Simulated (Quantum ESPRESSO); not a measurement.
**Electronic-structure run, with input and output: AlN (part 2 of 2)**

The same run, continued: AlN (P6₃/mmc, 4 atoms in the cell); Kohn-Sham DFT of a periodic cell, LDA, GBRV 1.5 LDA, no spin polarisation (Quantum ESPRESSO 7.5); cutoff 612.26 eV, 9×9×7 k-mesh, fermi-dirac of 0.05 eV. The structure derives from a Materials Project entry.

Geometry of the input (Å; fractional positions):
```
3.3121  0.0000  0.0000
-1.6561  2.8684  0.0000
0.0000  0.0000  4.1876
Al 0.6667  0.3333  0.2500
Al 0.3333  0.6667  0.7500
N  0.6667  0.3333  0.7500
N  0.3333  0.6667  0.2500
```

**Output, continued**
```
     iteration #  9     ecut=    45.00 Ry     beta= 0.50
     Davidson diagonalization with overlap
     ethr =  6.13E-11,  avg # of iterations =  2.5

     total energy              =     -54.01594913 Ry
     estimated scf accuracy    <          1.6E-09 Ry

     iteration # 10     ecut=    45.00 Ry     beta= 0.50
     Davidson diagonalization with overlap
     ethr =  1.00E-11,  avg # of iterations =  1.8

     End of self-consistent calculation

          k = 0.0000 0.0000 0.0000 (  1397 PWs)   bands (ev):

    -7.9969  -4.2010   1.7294   5.4028   5.4028   7.0875   7.0875   8.6585
    11.9412  12.8433  16.6746  16.6746  19.6262  20.3042

          k = 0.0000 0.0000 0.1444 (  1391 PWs)   bands (ev):

    -7.8709  -4.5257   2.1256   5.4790   5.4790   6.9993   6.9993   8.1181
    12.3926  13.0715  16.5376  16.5376  19.1087  19.1087

          k = 0.0000 0.0000 0.2888 (  1379 PWs)   bands (ev):

    -7.4995  -5.2787   3.0977   5.6970   5.6970   6.7525   6.7525   6.9725
    13.2644  13.6589  16.4220  16.4220  18.1175  18.1175

          k = 0.0000 0.0000 0.4333 (  1361 PWs)   bands (ev):

    -6.9051  -6.1342   4.3327   5.6586   6.0235   6.0235   6.4011   6.4011
    14.0279  14.1948  16.6308  16.6308  17.2205  17.2205

          k = 0.0000 0.1640 0.0000 (  1381 PWs)   bands (ev):

    -7.8534  -4.1970   1.8833   4.8856   5.1971   6.5939   7.1544   8.4219
    12.5517  13.3652  16.1522  17.0522  19.2456  19.3437

          k = 0.0000 0.1640 0.1444 (  1376 PWs)   bands (ev):

    -7.7292  -4.4969   2.2019   5.0295   5.2808   6.3686   7.0433   8.1686
    12.7917  13.5801  16.2346  16.8921  18.1405  19.3687

          k = 0.0000 0.1640 0.2888 (  1379 PWs)   bands (ev):

    -7.3639  -5.2074   2.9701   5.4113   5.5219   5.7841   6.7399   7.5770
    13.3326  14.1161  16.5037  16.7751  17.0705  18.4591

          k = 0.0000 0.1640 0.4333 (  1378 PWs)   bands (ev):

    -6.7813  -6.0306   3.9064   4.8523   5.8885   6.1151   6.3225   6.8506
    13.9645  14.4126  16.6150  16.7957  17.0031  17.5966

          k = 0.0000 0.3280 0.0000 (  1362 PWs)   bands (ev):

    -7.4405  -4.2329   2.3316   3.7827   4.7765   5.6795   7.2286   7.7630
    13.2979  14.3268  15.9864  17.7077  18.1482  18.6397

          k = 0.0000 0.3280 0.1444 (  1368 PWs)   bands (ev):

    -7.3227  -4.4605   2.3214   4.1643   4.8727   5.3556   7.0711   7.8324
    13.2633  14.5224  16.2195  16.9857  17.8247  19.3076

          k = 0.0000 0.3280 0.2888 (  1370 PWs)   bands (ev):

    -6.9780  -5.0371   2.4893   4.3556   5.1524   5.3201   6.6575   7.7285
    13.3036  14.8525  16.2341  16.9769  17.7077  19.2871

          k = 0.0000 0.3280 0.4333 (  1364 PWs)   bands (ev):

    -6.4353  -5.7530   2.9406   3.6174   5.5867   6.1194   6.2837   7.1804
    13.6872  14.3769  16.7715  17.5589  17.9891  18.5774

          k = 0.0000 0.4920 0.0000 (  1368 PWs)   bands (ev):

    -6.8246  -4.4252   2.7822   3.0201   4.3943   4.8690   6.8306   7.2292
    12.8635  15.2706  16.4717  16.9385  18.2144  18.6928

          k = 0.0000 0.4920 0.1444 (  1363 PWs)   bands (ev):

    -6.7198  -4.5487   2.1285   3.7629   4.4993   4.5599   7.0312   7.1937
    12.9778  14.7208  16.6533  17.3869  18.3264  18.8387

          k = 0.0000 0.4920 0.2888 (  1367 PWs)   bands (ev):

    -6.4174  -4.9029   1.7934   3.2559   4.8064   5.3390   6.5265   7.5440
    13.1133  14.3524  16.8249  17.9175  18.6534  19.0721

          k = 0.0000 0.4920 0.4333 (  1363 PWs)   bands (ev):

    -5.9569  -5.4138   1.9304   2.4660   5.2894   5.8949   6.4295   7.2682
    13.4341  14.0132  17.4605  18.3868  18.6872  19.1612

          k = 0.0000 0.6560 0.0000 (  1370 PWs)   bands (ev):

    -6.2012  -4.7867   2.2488   3.7492   4.1783   4.3913   5.9389   7.2044
    12.4149  15.6044  15.8396  17.6733  17.8241  19.4193

          k = 0.0000 0.6560 0.1444 (  1370 PWs)   bands (ev):

    -6.1166  -4.8214   1.8261   3.5731   4.2875   4.4409   6.6219   6.9846
    12.6368  14.3329  17.2689  17.6931  18.1497  19.3337

          k = 0.0000 0.6560 0.2888 (  1369 PWs)   bands (ev):

    -5.8800  -4.9502   1.3553   2.5405   4.6076   5.4788   6.4325   7.3334
    13.1113  13.6342  17.4028  18.7062  18.9471  19.0451

          k = 0.0000 0.6560 0.4333 (  1364 PWs)   bands (ev):

    -5.5456  -5.2038   1.3005   1.7233   5.1139   5.7545   6.5099   7.2596
    13.4410  13.7164  17.4535  18.1831  19.4713  19.9347

          k = 0.1420 0.2460 0.0000 (  1369 PWs)   bands (ev):

    -7.5748  -4.2124   2.1849   4.3036   4.5430   6.1506   7.1013   7.9773
    13.3261  14.1464  15.6249  17.8732  17.8874  18.7774

          k = 0.1420 0.2460 0.1444 (  1374 PWs)   bands (ev):

    -7.4547  -4.4637   2.3131   4.6031   4.6076   5.8361   6.9539   7.9897
    13.3361  14.3421  15.9111  16.9429  17.9022  19.3813

          k = 0.1420 0.2460 0.2888 (  1374 PWs)   bands (ev):

    -7.1028  -5.0860   2.6816   4.5808   5.3708   5.3770   6.5626   7.7884
    13.4673  14.7968  16.0884  16.6411  17.6553  18.8837

          k = 0.1420 0.2460 0.4333 (  1366 PWs)   bands (ev):

    -6.5460  -5.8395   3.2561   3.9711   5.5670   6.0496   6.3290   7.2009
    13.8762  14.5348  16.3788  17.1323  17.8146  18.2847

          k = 0.1420 0.4100 0.0000 (  1370 PWs)   bands (ev):

    -7.0559  -4.3256   2.7587   3.2990   3.9944   5.5142   7.0180   7.1925
    13.5855  15.1345  15.9787  16.3520  18.4350  19.1361

          k = 0.1420 0.4100 0.1444 (  1370 PWs)   bands (ev):

    -6.9456  -4.4884   2.3490   3.6468   4.4306   5.0994   6.8023   7.5048
    13.5828  15.1915  15.8525  16.4674  18.5404  19.1754

          k = 0.1420 0.4100 0.2888 (  1366 PWs)   bands (ev):

    -6.6251  -4.9308   2.1489   3.5263   4.7284   5.5106   6.2794   7.7580
    13.5619  15.0449  16.0412  16.9408  18.5288  19.2391

          k = 0.1420 0.4100 0.4333 (  1362 PWs)   bands (ev):

    -6.1295  -5.5271   2.3691   2.9106   5.0340   5.6202   6.6314   7.4584
    13.7922  14.3775  17.0080  17.7425  18.4997  18.5732

          k = 0.1420 0.5740 0.0000 (  1366 PWs)   bands (ev):

    -6.4037  -4.6287   2.4540   3.5109   3.8726   4.7944   6.2578   6.9468
    13.1211  15.3448  15.9209  16.9969  18.7738  18.8910

          k = 0.1420 0.5740 0.1444 (  1370 PWs)   bands (ev):

    -6.3113  -4.6930   2.0600   3.3248   4.2729   4.6575   6.6171   6.9283
    13.2739  14.7477  16.4733  17.2223  18.7358  19.1114

          k = 0.1420 0.5740 0.2888 (  1370 PWs)   bands (ev):

    -6.0491  -4.8998   1.6272   2.7671   4.1432   5.7950   6.0515   7.5437
    13.5191  14.3421  16.8559  17.8424  18.7285  19.4188

          k = 0.1420 0.5740 0.4333 (  1364 PWs)   bands (ev):

    -5.6659  -5.2475   1.6135   2.0412   4.6053   5.2842   6.8709   7.5460
    13.7724  14.1783  17.4092  18.1534  18.8002  18.9422

          k = 0.1420 0.7379 0.0000 (  1378 PWs)   bands (ev):

    -5.9863  -4.9137   2.1529   3.9989   4.0152   4.3561   5.6813   6.9146
    12.9097  15.0012  16.0571  17.5703  18.6404  19.4671

          k = 0.1420 0.7379 0.1444 (  1366 PWs)   bands (ev):

    -5.9109  -4.9267   1.8637   3.5417   3.6923   4.9030   6.3859   6.7390
    13.1150  14.4500  16.7246  17.5391  19.0094  19.4351

          k = 0.1420 0.7379 0.2888 (  1363 PWs)   bands (ev):

    -5.7038  -4.9930   1.4256   2.4745   3.9201   5.9364   5.9873   7.4064
    13.6241  13.8854  17.4212  17.7621  19.2478  19.6524

          k = 0.1420 0.7379 0.4333 (  1374 PWs)   bands (ev):

    -5.4236  -5.1607   1.3198   1.6855   4.4483   5.1605   6.9660   7.5547
    13.8790  14.0079  17.4157  17.9160  19.2082  19.4597

          k = 0.2840 0.4920 0.0000 (  1369 PWs)   bands (ev):

    -6.4834  -4.5592   2.6785   3.4188   3.5081   5.1545   6.4069   6.6221
    14.0919  14.9750  15.9362  16.3988  18.4613  19.5660

          k = 0.2840 0.4920 0.1444 (  1372 PWs)   bands (ev):

    -6.3881  -4.6377   2.4956   2.7355   4.5354   4.6906   6.3421   7.0109
    14.1518  15.0396  16.2002  16.3052  18.4171  19.6838

          k = 0.2840 0.4920 0.2888 (  1363 PWs)   bands (ev):

    -6.1166  -4.8801   1.9516   2.7000   3.9507   5.6129   6.0255   7.6681
    14.2044  14.9919  16.4598  16.7842  18.5079  19.7286

          k = 0.2840 0.4920 0.4333 (  1367 PWs)   bands (ev):

    -5.7153  -5.2671   1.8967   2.2524   4.1879   4.8529   7.1021   7.7338
    14.2865  14.6193  17.2037  17.7171  18.1501  18.9762

          k = 0.2840 0.6560 0.0000 (  1375 PWs)   bands (ev):

    -5.8786  -4.9391   2.0957   3.7555   4.1639   4.5382   5.5957   6.3883
    14.1317  14.2075  16.8707  16.9540  19.1117  19.7763

          k = 0.2840 0.6560 0.1444 (  1368 PWs)   bands (ev):

    -5.8077  -4.9464   2.0987   2.9557   3.7623   5.2216   6.0227   6.4632
    14.2496  14.4760  16.7774  17.0611  18.9596  19.8334

          k = 0.2840 0.6560 0.2888 (  1362 PWs)   bands (ev):

    -5.6150  -4.9941   1.8278   2.4495   3.1824   5.2423   6.4668   7.4137
    14.5126  14.7966  16.7371  17.4298  18.6618  19.8538

          k = 0.2840 0.6560 0.4333 (  1364 PWs)   bands (ev):

    -5.3602  -5.1308   1.6287   1.8716   3.5971   4.3605   7.4314   7.8114
    14.6925  14.8476  16.9616  17.4133  18.8284  19.5306

          k = 0.4261 0.7379 0.0000 (  1377 PWs)   bands (ev):

    -5.3622  -5.3622   1.8944   4.1192   4.1192   4.8857   4.8857   6.1022
    13.7781  14.7413  17.1950  17.1950  19.6791  20.4020

          k = 0.4261 0.7379 0.1444 (  1383 PWs)   bands (ev):

    -5.3242  -5.3242   2.0290   3.2413   3.2413   5.7296   5.8672   5.8672
    14.2168  14.8237  17.1912  17.1912  19.5850  19.5851

          k = 0.4261 0.7379 0.2888 (  1371 PWs)   bands (ev):

    -5.2351  -5.2351   2.3364   2.3364   2.4276   4.8740   7.0277   7.0277
    15.0485  15.0505  16.9866  16.9866  19.2346  19.2346

          k = 0.4261 0.7379 0.4333 (  1368 PWs)   bands (ev):

    -5.1594  -5.1594   1.8293   1.8293   3.0713   3.9180   7.7694   7.7694
    15.3298  15.4515  16.6283  16.6283  19.5585  19.5585

     the Fermi energy is     9.8774 ev

!    total energy              =     -54.01594914 Ry
     estimated scf accuracy    <          3.9E-11 Ry
     smearing contrib. (-TS)   =      -0.00000000 Ry
     internal energy E=F+TS    =     -54.01594914 Ry

     The total energy is F=E-TS. E is the sum of the following terms:
     one-electron contribution =      -1.20616750 Ry
     hartree contribution      =      11.14388457 Ry
     xc contribution           =     -19.59468535 Ry
     ewald contribution        =     -44.35898085 Ry

     convergence has been achieved in  10 iterations

     Forces acting on atoms (cartesian axes, Ry/au):

     atom    1 type  1   force =     0.00000000   -0.00000000    0.00000000
     atom    2 type  1   force =     0.00000000    0.00000000   -0.00000000
     atom    3 type  2   force =     0.00000000    0.00000000    0.00000000
     atom    4 type  2   force =     0.00000000   -0.00000000   -0.00000000

     Total force =     0.000000     Total SCF correction =     0.000000

     Computing stress (Cartesian axis) and pressure

          total   stress  (Ry/bohr**3)                   (kbar)     P=      -77.04
  -0.00052038  -0.00000000   0.00000000          -76.55       -0.00        0.00
  -0.00000000  -0.00052038   0.00000000           -0.00      -76.55        0.00
   0.00000000  -0.00000000  -0.00053043            0.00       -0.00      -78.03

=------------------------------------------------------------------------------=
   JOB DONE.
=------------------------------------------------------------------------------=
```

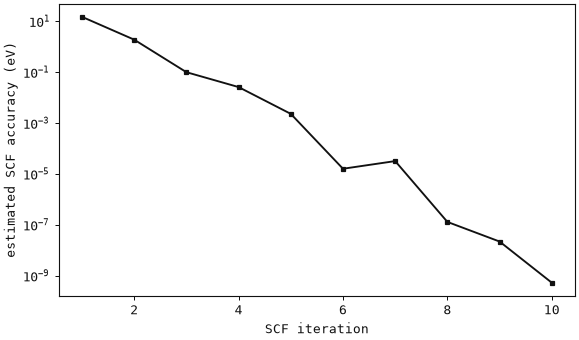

Convergence of the self-consistent field: estimated SCF accuracy against the iteration. The field takes 10 iterations in all.

**Key numbers**

| quantity | value |
| --- | --- |
| outcome | converged |
| space group (tolerance 0.01 Å) | P6₃/mmc (194) |
| electrons treated | 16 |
| free energy | −734.9244 eV |
| Fermi energy | 9.877 eV |
| gap on the k-point mesh | 3.28 eV |
| gap on the band path | 3.28 eV |
| pressure | −7.70 GPa |
| largest force (length of the vector) | under 0.001 eV/Å |
| wall time | 12 s (CPU time 22 s) |
| peak memory | 0.16 GiB |

The cell is under a tension of 7.7 GPa at this level, so it is not at its volume of zero pressure.

Hardware: 2 MPI ranks of Intel Xeon 6975P-C (Granite Rapids). The host was shared with other jobs.
